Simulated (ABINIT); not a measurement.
Geometry relaxation of Al2O3 (part 3 of 3)

Al2O3 (5 atoms in the cell); Kohn-Sham DFT of a periodic cell, LDA, JTH PAW LDA v2.0, no spin polarisation (ABINIT 10.8.3); cutoff 625.86 eV, 11×11×3 k-mesh, fermi-dirac of 0.05 eV. The structure derives from a Materials Project entry.

Geometry of the input (Å; fractional positions):
```
2.8843  0.0000  0.0000
-1.4422  2.4979  0.0000
0.0000  0.0000  9.3368
Al 0.0000  0.0000  0.8500
Al 0.0000  0.0000  0.1500
O  0.3333  0.6667  0.7777
O  0.6667  0.3333  0.0000
O  0.3333  0.6667  0.2223
```

What the program printed, continued
```
 Cartesian coordinates (xcart) [bohr]
  1.37964472273926E-28 -5.42047813453858E-28  1.48102707343537E+01
 -1.27668979931705E-28 -7.63602891464193E-28  2.60214239404979E+00
 -6.19839247222528E-11  3.09655187879425E+00  1.35594501911791E+01
  2.68169259113808E+00  1.54827593939712E+00  8.48658879092655E-19
 -6.19839247222528E-11  3.09655187879425E+00  3.85296293722445E+00
 Reduced coordinates (xred)
 -3.26262188522327E-29 -1.16699226466682E-28  8.50558198058997E-01
 -1.06003073722825E-28 -1.64398535608480E-28  1.49441801941003E-01
  3.33333333333333E-01  6.66666666666667E-01  7.78723206897762E-01
  6.66666666666667E-01  3.33333333333333E-01  4.87387286778938E-20
  3.33333333333333E-01  6.66666666666667E-01  2.21276793102238E-01
 Cartesian forces (fcart) [Ha/bohr]; max,rms= 2.59629E-03 1.01011E-03 (free atoms)
 -5.52246322942369E-29  5.07244759650180E-28  2.59629250517041E-03
 -1.05428843470816E-28  3.04346855788661E-28 -2.59629250517041E-03
 -4.81960427295158E-28 -3.47824978056243E-28 -9.54856919908793E-04
  3.21306951530106E-28  3.47824978053028E-28 -0.00000000000000E+00
  3.21306951530106E-28 -8.11591615435626E-28  9.54856919908793E-04
 Gradient of E wrt nuclear positions in reduced coordinates (gred)
  2.96190974546983E-28 -2.50416005753358E-27 -4.52077177022050E-02
  5.65455496862421E-28 -1.69636649058726E-27  4.52077177022050E-02
  2.58493941422821E-27  3.23117426778527E-28  1.66263631679668E-02
 -1.72329294281881E-27 -7.53940662483229E-28 -0.00000000000000E+00
 -1.72329294281881E-27  4.63134978382555E-27 -1.66263631679668E-02
 Scale of Primitive Cell (acell) [bohr]
  5.36338518233814E+00  5.36338518238940E+00  1.74124131284035E+01
 Real space primitive translations (rprimd) [bohr]
  5.36338518233814E+00  0.00000000000000E+00  0.00000000000000E+00
 -2.68169259126205E+00  4.64482781819137E+00  0.00000000000000E+00
  0.00000000000000E+00  0.00000000000000E+00  1.74124131284035E+01
 Unitary Cell Volume (ucvol) [Bohr^3]=  4.33778047949444E+02
 Angles (23,13,12)= [degrees]
  9.00000000000000E+01  9.00000000000000E+01  1.20000000000831E+02
 Lengths [Bohr]
  5.36338518233814E+00  5.36338518238940E+00  1.74124131284035E+01
 Stress tensor in cartesian coordinates (strten) [Ha/bohr^3]
 -8.71125233270346E-06  1.11616330121294E-14  0.00000000000000E+00
  1.11616330121294E-14 -8.71125233402575E-06  0.00000000000000E+00
  0.00000000000000E+00  0.00000000000000E+00  1.47698698172380E-05
 Total energy (etotal) [Ha]= -5.30051902749237E+01

 Difference of energy with previous step (new-old):
           Absolute (Ha)=-4.58423E-05
           Relative     =-8.64866E-07

--- Iteration: ( 5/60) Internal Cycle: (1/1)
--------------------------------------------------------------------------------

---SELF-CONSISTENT-FIELD CONVERGENCE--------------------------------------------

--- !BeginCycle
iteration_state: {dtset: 1, itime: 5, icycle: 1, }
solver: {iscf: 17, nstep: 100, nline: 4, wfoptalg: 10, }
tolerances: {tolvrs: 1.00E-09, }
...

     iter   Etot(hartree)      deltaE(h)  residm     nres2
 ETOT  1  -53.005561444421    -5.301E+01 2.239E-02 1.514E-01
 ETOT  2  -53.005276522099     2.849E-04 1.830E-06 3.380E-02
 ETOT  3  -53.005227656674     4.887E-05 3.328E-06 1.747E-03
 ETOT  4  -53.005217103822     1.055E-05 5.071E-06 4.889E-04
 ETOT  5  -53.005214586726     2.517E-06 2.737E-06 1.332E-04
 ETOT  6  -53.005212885663     1.701E-06 1.968E-07 1.030E-04
 ETOT  7  -53.005211747915     1.138E-06 7.869E-07 2.585E-05
 ETOT  8  -53.005210962922     7.850E-07 1.063E-07 1.106E-05
 ETOT  9  -53.005211068742    -1.058E-07 5.963E-08 5.033E-06
 ETOT 10  -53.005211273015    -2.043E-07 1.742E-08 1.555E-06
 ETOT 11  -53.005211334041    -6.103E-08 1.071E-08 1.064E-06
 ETOT 12  -53.005211364214    -3.017E-08 5.882E-09 1.827E-07
 ETOT 13  -53.005211368527    -4.313E-09 8.207E-09 2.039E-08
 ETOT 14  -53.005211368822    -2.952E-10 3.591E-10 1.180E-08
 ETOT 15  -53.005211368811     1.113E-11 4.272E-10 2.659E-09
 ETOT 16  -53.005211368811    -4.476E-13 8.022E-10 5.832E-11

 At SCF step   16       nres2   =  5.83E-11 < tolvrs=  1.00E-09 =>converged.

 Cartesian components of stress tensor (hartree/bohr^3)
  sigma(1 1)= -7.41308009E-07  sigma(3 2)=  0.00000000E+00
  sigma(2 2)= -7.41308010E-07  sigma(3 1)=  0.00000000E+00
  sigma(3 3)=  1.25585396E-06  sigma(2 1)=  1.13440046E-14

--- !ResultsGS
iteration_state: {dtset: 1, itime: 5, icycle: 1, }
comment   : Summary of ground state results
lattice_vectors:
- [  5.3641170,   0.0000000,   0.0000000, ]
- [ -2.6820585,   4.6454616,   0.0000000, ]
- [  0.0000000,   0.0000000,  17.3900925, ]
lattice_lengths: [   5.36412,    5.36412,   17.39009, ]
lattice_angles: [ 90.000,  90.000, 120.000, ] # degrees, (23, 13, 12)
lattice_volume:   4.3334022E+02
convergence: {deltae: -4.476E-13, res2:  5.832E-11, residm:  8.022E-10, diffor: null, }
etotal    :  -5.30052114E+01
entropy   :   0.00000000E+00
fermie    :   1.79412157E-01
cartesian_stress_tensor: # hartree/bohr^3
- [ -7.41308009E-07,   1.13440046E-14,   0.00000000E+00, ]
- [  1.13440046E-14,  -7.41308010E-07,   0.00000000E+00, ]
- [  0.00000000E+00,   0.00000000E+00,   1.25585396E-06, ]
pressure_GPa:   2.2239E-03
xred      :
- [  6.2441E-29,   1.1732E-28,   8.5089E-01, Al]
- [ -7.9707E-29,  -2.6112E-29,   1.4911E-01, Al]
- [  3.3333E-01,   6.6667E-01,   7.7863E-01,  O]
- [  6.6667E-01,   3.3333E-01,   4.9111E-20,  O]
- [  3.3333E-01,   6.6667E-01,   2.2137E-01,  O]
cartesian_forces: # hartree/bohr
- [ -4.01578898E-29,  -5.33258875E-28,  -4.59697491E-05, ]
- [ -4.01578898E-29,  -5.33258875E-28,   4.59697491E-05, ]
- [ -4.01578898E-29,   1.32155460E-27,   7.51563462E-05, ]
- [ -4.01578898E-29,  -5.33258875E-28,   2.71050543E-21, ]
- [  1.60631559E-28,   2.78222022E-28,  -7.51563462E-05, ]
force_length_stats: {min:   2.71050543E-21, max:   7.51563462E-05, mean:   4.84504381E-05, }
...

 Integrated electronic density in atomic spheres:
 ------------------------------------------------
 Atom  Sphere_radius  Integrated_density
    1        1.90363          0.94732996
    2        1.90363          0.94732996
    3        1.41465          4.65974942
    4        1.41465          4.56961104
    5        1.41465          4.65974942

---OUTPUT-----------------------------------------------------------------------

 Cartesian coordinates (xcart) [bohr]
  2.02808260548329E-29  5.45004043930340E-28  1.47970444857409E+01
 -3.57525255566276E-28 -1.21302159254721E-28  2.59304799969054E+00
 -6.19921403861757E-11  3.09697437235955E+00  1.35405105287367E+01
  2.68205848129856E+00  1.54848718617978E+00  8.54036969022909E-19
 -6.19921403861757E-11  3.09697437235955E+00  3.84958195669475E+00
 Reduced coordinates (xred)
  6.24406700803832E-29  1.17319675787330E-28  8.50889349676383E-01
 -7.97072645589119E-29 -2.61119713781168E-29  1.49110650323617E-01
  3.33333333333333E-01  6.66666666666667E-01  7.78633612218007E-01
  6.66666666666667E-01  3.33333333333333E-01  4.91105478443186E-20
  3.33333333333333E-01  6.66666666666667E-01  2.21366387781993E-01
 Cartesian forces (fcart) [Ha/bohr]; max,rms= 7.51563E-05 3.21697E-05 (free atoms)
 -4.01578897984294E-29 -5.33258875160014E-28 -4.59697491004598E-05
 -4.01578897984294E-29 -5.33258875160014E-28  4.59697491004598E-05
 -4.01578897984294E-29  1.32155460365463E-27  7.51563462163220E-05
 -4.01578897984294E-29 -5.33258875160014E-28  2.71050543121376E-21
  1.60631559193718E-28  2.78222021825412E-28 -7.51563462163220E-05
 Gradient of E wrt nuclear positions in reduced coordinates (gred)
  2.15411617852351E-28  2.36952779637586E-27  7.99418188389077E-04
  2.15411617852351E-28  2.36952779637586E-27 -7.99418188389077E-04
  2.15411617852351E-28 -6.24693691771818E-27 -1.30697581156895E-03
  2.15411617852351E-28  2.36952779637586E-27 -4.71359401310717E-20
 -8.61646471409404E-28 -8.61646471409403E-28  1.30697581156895E-03
 Scale of Primitive Cell (acell) [bohr]
  5.36411696265912E+00  5.36411696271038E+00  1.73900924854315E+01
 Real space primitive translations (rprimd) [bohr]
  5.36411696265912E+00  0.00000000000000E+00  0.00000000000000E+00
 -2.68205848142255E+00  4.64546155853933E+00  0.00000000000000E+00
  0.00000000000000E+00  0.00000000000000E+00  1.73900924854315E+01
 Unitary Cell Volume (ucvol) [Bohr^3]=  4.33340221766861E+02
 Angles (23,13,12)= [degrees]
  9.00000000000000E+01  9.00000000000000E+01  1.20000000000831E+02
 Lengths [Bohr]
  5.36411696265912E+00  5.36411696271038E+00  1.73900924854315E+01
 Stress tensor in cartesian coordinates (strten) [Ha/bohr^3]
 -7.41308008882571E-07  1.13440046281398E-14  0.00000000000000E+00
  1.13440046281398E-14 -7.41308010226874E-07  0.00000000000000E+00
  0.00000000000000E+00  0.00000000000000E+00  1.25585395825429E-06
 Total energy (etotal) [Ha]= -5.30052113688113E+01

 Difference of energy with previous step (new-old):
           Absolute (Ha)=-2.10939E-05
           Relative     =-3.97959E-07

 At Broyd/MD step   5, gradients are converged :
  max grad (force/stress) = 1.2559E-04 < tolmxf= 5.0000E-04 ha/bohr (free atoms)

================================================================================

 ----iterations are completed or convergence reached----

 Mean square residual over all n,k,spin=   18.471E-13; max=  80.222E-11
 reduced coordinates (array xred) for    5 atoms
       0.000000000000      0.000000000000      0.850889349676
      -0.000000000000     -0.000000000000      0.149110650324
       0.333333333333      0.666666666667      0.778633612218
       0.666666666667      0.333333333333      0.000000000000
       0.333333333333      0.666666666667      0.221366387782
 rms dE/dt=  5.5943E-04; max dE/dt=  1.3070E-03; dE/dt below (all hartree)
    1       0.000000000000      0.000000000000      0.000799418188
    2       0.000000000000      0.000000000000     -0.000799418188
    3       0.000000000000     -0.000000000000     -0.001306975812
    4       0.000000000000      0.000000000000      0.000000000000
    5      -0.000000000000     -0.000000000000      0.001306975812

 cartesian coordinates (angstrom) at end:
    1      0.00000000000000     0.00000000000000     7.83025872525987
    2     -0.00000000000000    -0.00000000000000     1.37218190728294
    3     -0.00000000003280     1.63884825949148     7.16532959093857
    4      1.41928422564945     0.81942412974574     0.00000000000000
    5     -0.00000000003280     1.63884825949148     2.03711104160424

 cartesian forces (hartree/bohr) at end:
    1     -0.00000000000000    -0.00000000000000    -0.00004596974910
    2     -0.00000000000000    -0.00000000000000     0.00004596974910
    3     -0.00000000000000     0.00000000000000     0.00007515634622
    4     -0.00000000000000    -0.00000000000000     0.00000000000000
    5      0.00000000000000     0.00000000000000    -0.00007515634622
 frms,max,avg= 3.2169746E-05 7.5156346E-05   0.000E+00  0.000E+00  0.000E+00 h/b

 cartesian forces (eV/Angstrom) at end:
    1     -0.00000000000000    -0.00000000000000    -0.00236385954172
    2     -0.00000000000000    -0.00000000000000     0.00236385954172
    3     -0.00000000000000     0.00000000000000     0.00386469470903
    4     -0.00000000000000    -0.00000000000000     0.00000000000000
    5      0.00000000000000     0.00000000000000    -0.00386469470903
 frms,max,avg= 1.6542349E-03 3.8646947E-03   0.000E+00  0.000E+00  0.000E+00 e/A
 length scales=  5.364116962659  5.364116962710 17.390092485431 bohr
              =  2.838568451332  2.838568451359  9.202440632543 angstroms
 Fermi (or HOMO) energy (hartree) =   0.17941   Average Vxc (hartree)=  -0.32326
 Eigenvalues (hartree) for nkpt=  32  k points:
 kpt#   1, nband= 16, wtk=  0.00275, kpt=  0.0000  0.0000  0.0000 (reduced coord)
  -0.63380   -0.58852   -0.54142   -0.13162   -0.01996    0.00227    0.00227    0.01357
   0.01357    0.03744    0.03744    0.04919    0.24866    0.33882    0.36076    0.40452
      occupation numbers for kpt#   1
   2.00000    2.00000    2.00000    2.00000    2.00000    2.00000    2.00000    2.00000
   2.00000    2.00000    2.00000    2.00000    0.00000    0.00000    0.00000    0.00000
 prteigrs : prtvol=0 or 1, do not print more k-points.

--- !EnergyTerms
iteration_state     : {dtset: 1, itime: 5, icycle: 1, }
comment             : Components of total free energy in Hartree
kinetic             :  2.50455489200868E+01
hartree             :  4.09072714886197E+01
xc                  : -1.10899868340580E+01
Ewald energy        : -1.17048460868101E+01
psp_core            :  2.45907291575382E-01
local_psp           : -1.00919170139864E+02
PAW spherical_terms :  4.51006360947863E+00
internal            : -5.30052117509719E+01
'-kT*entropy'       :  1.87990621797807E-15
total_energy        : -5.30052117509719E+01
total_energy_eV     : -1.44234529000571E+03
...

--- !EnergyTermsDC
iteration_state     : {dtset: 1, itime: 5, icycle: 1, }
comment             : '"Double-counting" decomposition of free energy'
band_energy         : -4.04223119386091E+00
Ewald energy        : -1.17048460868101E+01
psp_core            :  2.45907291575382E-01
xc_dc               : -3.80855705217654E+01
PAW spherical_terms :  5.81529142049730E-01
internal            : -5.30052113688113E+01
'-kT*entropy'       :  1.87990621797807E-15
total_energy_dc     : -5.30052113688113E+01
total_energy_dc_eV  : -1.44234527960659E+03
...

--- !EnergyTermsWithPAWCore
iteration_state     : {dtset: 1, itime: 5, icycle: 1, }
comment             : 'Components of total free energy, including PAW core contributions'
Total energy        : -7.08587797086881E+02
Total energy DC     : -7.08587796704720E+02
Total energy (eV)   : -1.92816562357199E+04
Total energy DC (eV): -1.92816562253208E+04
...

 rms coord change=  4.7341E-04   atom, delta coord (reduced):
     1        0.000000000000      0.000000000000      0.000881679676
     2       -0.000000000000     -0.000000000000     -0.000881679676
     3        0.000000000000      0.000000000000      0.000950532218
     4        0.000000000000      0.000000000000      0.000000000000
     5        0.000000000000      0.000000000000     -0.000950532218

 Cartesian components of stress tensor (hartree/bohr^3)
  sigma(1 1)= -7.41308009E-07  sigma(3 2)=  0.00000000E+00
  sigma(2 2)= -7.41308010E-07  sigma(3 1)=  0.00000000E+00
  sigma(3 3)=  1.25585396E-06  sigma(2 1)=  1.13440046E-14

-Cartesian components of stress tensor (GPa)         [Pressure=  2.2239E-03 GPa]
- sigma(1 1)= -2.18100346E-02  sigma(3 2)=  0.00000000E+00
- sigma(2 2)= -2.18100346E-02  sigma(3 1)=  0.00000000E+00
- sigma(3 3)=  3.69484991E-02  sigma(2 1)=  3.33752139E-10

== END DATASET(S) ==============================================================
================================================================================

 -outvars: echo values of variables after computation  --------
            acell      5.3641169627E+00  5.3641169627E+00  1.7390092485E+01 Bohr
           etotal     -5.3005211369E+01
            fcart     -4.0157889798E-29 -5.3325887516E-28 -4.5969749100E-05
                      -4.0157889798E-29 -5.3325887516E-28  4.5969749100E-05
                      -4.0157889798E-29  1.3215546037E-27  7.5156346216E-05
                      -4.0157889798E-29 -5.3325887516E-28  2.7105054312E-21
                       1.6063155919E-28  2.7822202183E-28 -7.5156346216E-05
            rprim      1.0000000000E+00  0.0000000000E+00  0.0000000000E+00
                      -5.0000000001E-01  8.6602540378E-01  0.0000000000E+00
                       0.0000000000E+00  0.0000000000E+00  1.0000000000E+00
           strten     -7.4130800888E-07 -7.4130801023E-07  1.2558539583E-06
                       0.0000000000E+00  0.0000000000E+00  1.1344004628E-14
           xangst      1.0732150959E-29  2.8840371970E-28  7.8302587253E+00
                      -1.8919421744E-28 -6.4190338267E-29  1.3721819073E+00
                      -3.2804827925E-11  1.6388482595E+00  7.1653295909E+00
                       1.4192842256E+00  8.1942412975E-01  4.5193690097E-19
                      -3.2804827925E-11  1.6388482595E+00  2.0371110416E+00
             xred      6.2440670080E-29  1.1731967579E-28  8.5088934968E-01
                      -7.9707264559E-29 -2.6111971378E-29  1.4911065032E-01
                       3.3333333333E-01  6.6666666667E-01  7.7863361222E-01
                       6.6666666667E-01  3.3333333333E-01  4.9110547844E-20
                       3.3333333333E-01  6.6666666667E-01  2.2136638778E-01
 Calculation completed.
```

Trajectory as extended XYZ (Å, eV, eV/Å), 5 frames, from step=0 to step=4
```
5
Lattice="2.8843 0.0000 0.0000 -1.4422 2.4979 0.0000 0.0000 0.0000 9.3368" Properties=species:S:1:pos:R:3:forces:R:3 step=0 energy=-1442.27004
Al    0.0000    0.0000    7.9363    0.0000   0.0000  -0.0580
Al    0.0000    0.0000    1.4004    0.0000   0.0000   0.0580
O     0.0000    1.6653    7.2610    0.0000   0.0000   0.5610
O     1.4422    0.8326    0.0000    0.0000   0.0000   0.0000
O     0.0000    1.6653    2.0757    0.0000   0.0000  -0.5610
5
Lattice="2.8609 0.0000 0.0000 -1.4304 2.4776 0.0000 0.0000 0.0000 9.2867" Properties=species:S:1:pos:R:3:forces:R:3 step=1 energy=-1442.32438
Al    0.0000    0.0000    7.8932    0.0000   0.0000   0.1663
Al    0.0000    0.0000    1.3935    0.0000   0.0000  -0.1663
O     0.0000    1.6517    7.2279    0.0000   0.0000   0.2153
O     1.4304    0.8259    0.0000    0.0000   0.0000   0.0000
O     0.0000    1.6517    2.0589    0.0000   0.0000  -0.2153
5
Lattice="2.8381 0.0000 0.0000 -1.4191 2.4579 0.0000 0.0000 0.0000 9.2237" Properties=species:S:1:pos:R:3:forces:R:3 step=2 energy=-1442.34346
Al    0.0000    0.0000    7.8429    0.0000   0.0000   0.2391
Al    0.0000    0.0000    1.3808    0.0000   0.0000  -0.2391
O     0.0000    1.6386    7.1834    0.0000   0.0000  -0.0890
O     1.4191    0.8193    0.0000    0.0000   0.0000   0.0000
O     0.0000    1.6386    2.0404    0.0000   0.0000   0.0890
5
Lattice="2.8382 0.0000 0.0000 -1.4191 2.4579 0.0000 0.0000 0.0000 9.2143" Properties=species:S:1:pos:R:3:forces:R:3 step=3 energy=-1442.34471
Al    0.0000    0.0000    7.8373    0.0000   0.0000   0.1335
Al    0.0000    0.0000    1.3770    0.0000   0.0000  -0.1335
O     0.0000    1.6386    7.1754    0.0000   0.0000  -0.0491
O     1.4191    0.8193    0.0000    0.0000   0.0000   0.0000
O     0.0000    1.6386    2.0389    0.0000   0.0000   0.0491
5
Lattice="2.8386 0.0000 0.0000 -1.4193 2.4583 0.0000 0.0000 0.0000 9.2024" Properties=species:S:1:pos:R:3:forces:R:3 step=4 energy=-1442.34528
Al    0.0000    0.0000    7.8303    0.0000   0.0000  -0.0024
Al    0.0000    0.0000    1.3722    0.0000   0.0000   0.0024
O     0.0000    1.6388    7.1653    0.0000   0.0000   0.0039
O     1.4193    0.8194    0.0000    0.0000   0.0000   0.0000
O     0.0000    1.6388    2.0371    0.0000   0.0000  -0.0039
```

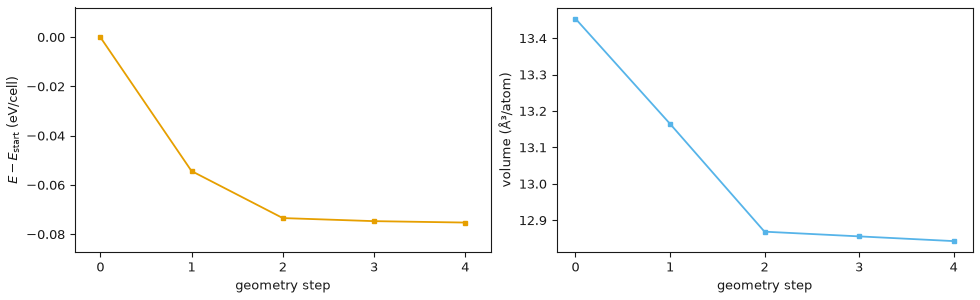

Figure 1. Progress of the relaxation, step by step (steps are counted from 0).

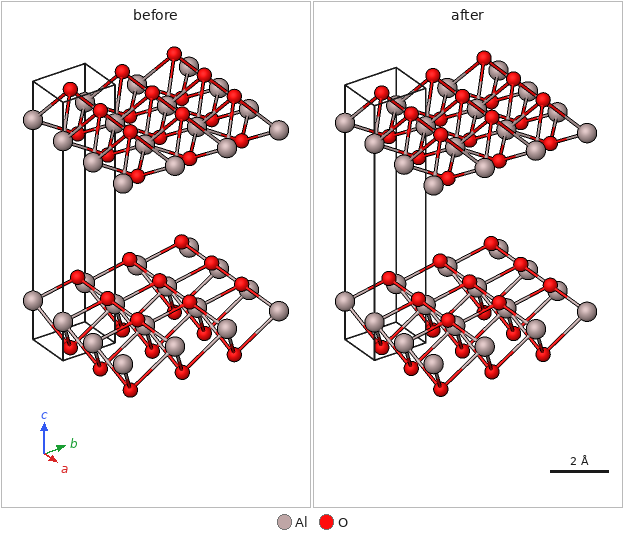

Figure 2. Before (left) and after (right) the relaxation, at one scale (ball-and-stick view of the cell of the calculation, repeated 3 × 3 × 1, seen slightly off an axis). Over 4 geometry steps the energy falls by 75.2 meV per cell of the calculation. Largest force component: 0.56 eV/Å at the start, 0.0039 eV/Å at the end. The largest moves relative to the cell, 0.009 Å, are those of O3 and O5. By element the largest moves are O 0.009 Å, Al 0.008 Å. The volume changes by −4.5 %, with a = b 2.884 → 2.839 Å (−1.6 %), c 9.337 → 9.202 Å (−1.4 %). Among the contacts that change: Al1–O4 2.176 → 2.137 Å, Al1–O3 1.797 → 1.769 Å. The space group stays P-6m2 (No. 187). (Atoms are counted from 1 in the order of the input.)

The LDA cell relaxation behind this (5 atoms in its input) took 5.1 min of wall time on one thread of Arm Neoverse V2. Launch command: `abinit run.abi > log 2>&1`. The host was shared with other jobs, which can slow a run.
